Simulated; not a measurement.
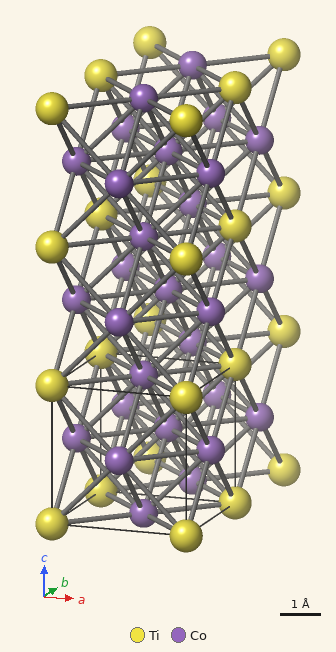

The starting point is solid TiCo₃ (set up in Pm-3m). Style: ball-and-stick. Shown: the cell of the calculation, repeated 1 × 2 × 3 with one cell outlined, slightly off an axis.

Method: DFT r2SCAN, scalar-relativistic, plane waves, PAW. Settings: plane-wave cutoff 500 eV; k-point mesh 12 × 12 × 12; occupations gaussian; smearing width 0.1 eV; collinear spin.

Change: All lengths are scaled by −2.0 % (volume −6.0 %), the atoms keeping their fractional coordinates. No relaxation follows.

Input file:
```yaml
crystal:
  lattice:
    - [3.513972277, 0.0, 0.0]
    - [0.0, 3.513972277, 0.0]
    - [0.0, 0.0, 3.513972277]
  atoms:
    - { symbol: Ti, position: [0.0, 0.0, 0.0], spin: -0.7 }
    - { symbol: Co, position: [0.0, 0.5, 0.5], spin: 1.46 }
    - { symbol: Co, position: [0.5, 0.0, 0.5], spin: 1.46 }
    - { symbol: Co, position: [0.5, 0.5, 0.0], spin: 1.46 }
basis:
  ecutwfc: 500
kpoints:
  mp_grid: { grid: [12, 12, 12] }
hamiltonian:
  xc: r2scan
scf:
  occupations: { method: gaussian, width: 0.1 }
output:
  forces: true
  stress: true
  eigenvalues: true
  populations: true
magnetization:
  spin_polarized: true
```

Launched with:
```bash
dft run input.yaml --threads 1 --pin off --max-ram 2560MiB --backend cpu --events-out ev --progress --plain --runs-dir out
```

Predict the response.

Answer. Some distances before and after: Co–Co 2.537 → 2.485 Å, Co–Ti 2.537 → 2.485 Å. The space group stays Pm-3m (No. 221). The energy rises by 29.2 meV per atom. Pressure: 0.0 GPa before, 14.4 GPa after. All forces vanish by symmetry. The absolute magnetisation per cell goes from 5.23 to 4.88 μB (net moment 2.84 and 2.83 μB).

The changed structure in the same view:

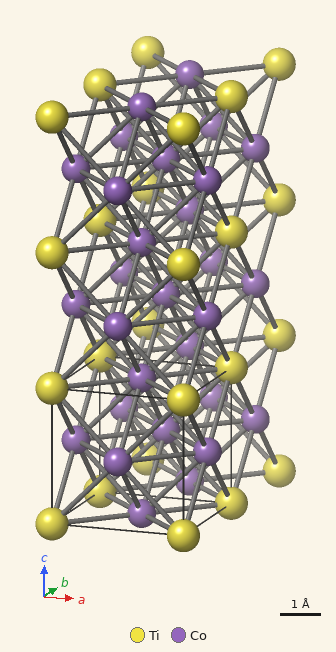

Wall time of the runs with 4 atoms in the input: r2SCAN single point, 1.9 min; r2SCAN cell relaxation, 6.6 min. They ran on one thread of Intel Xeon Platinum 8259CL (Skylake/Cascade Lake). Each time covers all that its run computed. The hosts were shared with other jobs. The program was a development build.
